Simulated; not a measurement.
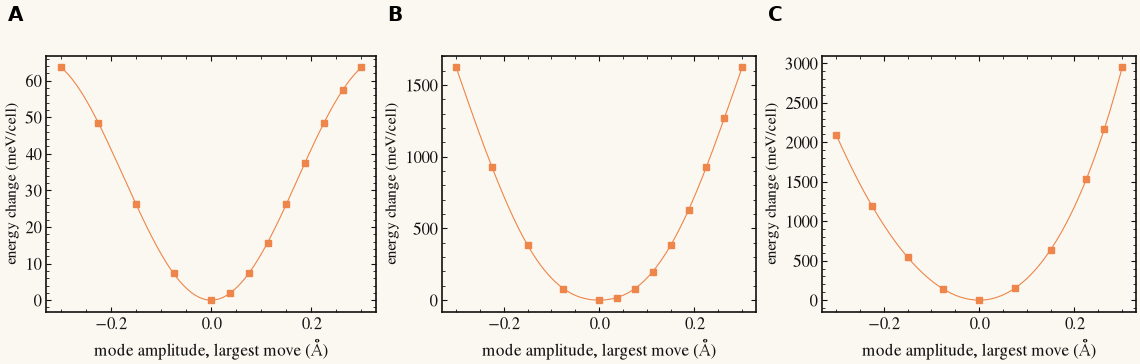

Each panel shows the energy change against mode amplitude for one of these solids: AlGa₃N₄, Pm (No. 6), 11.1 Å³/atom; Ge, I4_1/amd (No. 141), 18.3 Å³/atom; Ta, Fm-3m (No. 225), 18.8 Å³/atom.

Computed with an electronic-structure code: a normal mode of the cell frozen into a crystal at growing amplitude, by plane-wave density functional theory with PAW datasets, free energies less that of the undisturbed cell, pressure positive in compression; scalar-relativistic. Level: PBEsol, no spin polarisation.

### Which panel belongs to which solid?

A is Ge (energy change from 0.0 meV/cell to 63.6 meV/cell); B is Ta (energy change from 0.0 meV/cell to 1623.3 meV/cell); C is AlGa₃N₄ (energy change from 0.0 meV/cell to 2947.3 meV/cell).

For Ta, limits of the calculation: reference crystal is not relaxed.

Cost: 28 of the runs behind this (PBEsol single point; inputs of 2 to 8 atoms) took 5.3 to 49 s of wall time each (median 13 s), on 2 threads of various AMD EPYC and Intel Xeon processors. The hosts were shared, so the times are rough. The program was a development build.
